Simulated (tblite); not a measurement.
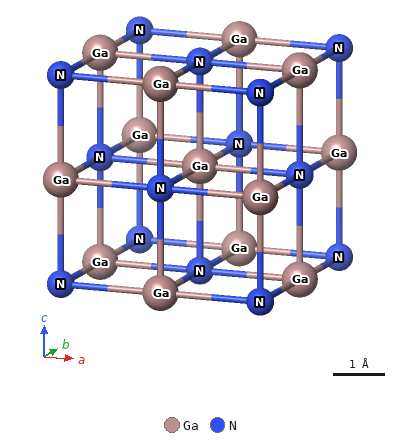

Fig. 1: The structure (ball-and-stick view of the cell 4 times as large as that of the calculation, set on its symmetry axes, seen slightly off an axis). Near neighbours in the crystal (not all of them lie inside the picture): Ga has 6 N at 2.11 Å; N has 6 Ga at 2.11 Å.

# GaN: single-point calculation

System: GaN (2 atoms in the cell).
Method: GFN2-xTB tight binding on a periodic cluster of cells at the zone centre (tblite 0.8.0).

The structure derives from an entry of the Crystallography Open Database. The geometry comes from this level: r2SCAN.

### The program's output
```
------------------------------------------------------------
  cycle        total energy    energy error   density error
------------------------------------------------------------
      1     -122.6229275249  -1.2308969E+02   3.9883777E-01
      2     -125.2975862996  -2.6746588E+00   1.7334276E-01
      3     -121.2946310496   4.0029553E+00   2.3166638E-01
      4     -133.0799182725  -1.1785287E+01   7.0327467E-02
      5     -132.4641626689   6.1575560E-01   7.0369018E-02
      6     -133.8079950917  -1.3438324E+00   4.8347662E-03
      7     -133.8086362504  -6.4115867E-04   4.7275497E-03
      8     -133.8101685951  -1.5323448E-03   3.9480159E-03
      9     -133.8141104617  -3.9418666E-03   5.8611658E-04
     10     -133.8141357305  -2.5268726E-05   1.3453318E-04
     11     -133.8141396079  -3.8774715E-06   1.3283881E-05
     12     -133.8141396146  -6.6526695E-09   8.7124255E-06
------------------------------------------------------------

 total:                                   9.839 sec
energy_per_cell -113.7896315178492
homo -11.011418471164149
lumo -9.154829685137885
stress [[-8.493427139670914, 3.1974765705915917e-12, 1.891579385579293e-12], [3.1973728913200123e-12, -8.493427139670183, 2.3191157431418943e-12], [1.8919546470317376e-12, 2.3192028162420654e-12, -8.493427139671027]]
charges [0.3656769131156463, -0.3656792470475687]
electrons 8.0
```

The run was set up as follows.

### The input
```python
import json
from ase import Atoms
from ase.build import make_supercell
from ase.units import Bohr, GPa, Hartree
from tblite.interface import Calculator

atoms = Atoms(['Ga', 'N'],
              cell=[[0.0, 2.10851537, 2.10851537], [2.10851537, 0.0, 2.10851537], [2.10851537, 2.10851537, 0.0]],
              scaled_positions=[[0.5, 0.5, 0.5], [0.0, 0.0, 0.0]],
              pbc=True)
cluster = make_supercell(atoms, [[-2, 2, 2], [2, -2, 2], [2, 2, -2]])
calc = Calculator('GFN2-xTB', cluster.numbers, cluster.positions / Bohr, lattice=cluster.cell[:] / Bohr, periodic=cluster.pbc)
calc.set('temperature', 0.02 / Hartree)
calc.set('max-iter', 150)
res = calc.singlepoint()
levels = res.get('orbital-energies') * Hartree
nv = round(res.get('orbital-occupations').sum() / 2)
cells = len(cluster) // len(atoms)
out = {'energy_per_cell': res.get('energy') * Hartree / cells, 'homo': levels[nv - 1], 'lumo': levels[nv],
       'stress': (-res.get('virial') * Hartree / cluster.get_volume() / GPa).tolist(), 'charges': res.get('charges')[:len(atoms)].tolist(), 'electrons': 2 * nv / cells}
json.dump(out, open('results.json', 'w'))
for key, value in out.items():
    print(key, value)
```

Run as:
```bash
python run.py
```

### Results in brief

```tsv
quantity	value
outcome	converged
space group (tolerance 0.01 Å)	Fm-3m (225)
electrons treated	8
total energy	−113.7896 eV
band gap	1.86 eV
pressure	−8.49 GPa
hardware	1 thread of Arm Neoverse V1, 24 GiB of memory available, shared host
wall time	10 s
peak memory	0.12 GiB
```
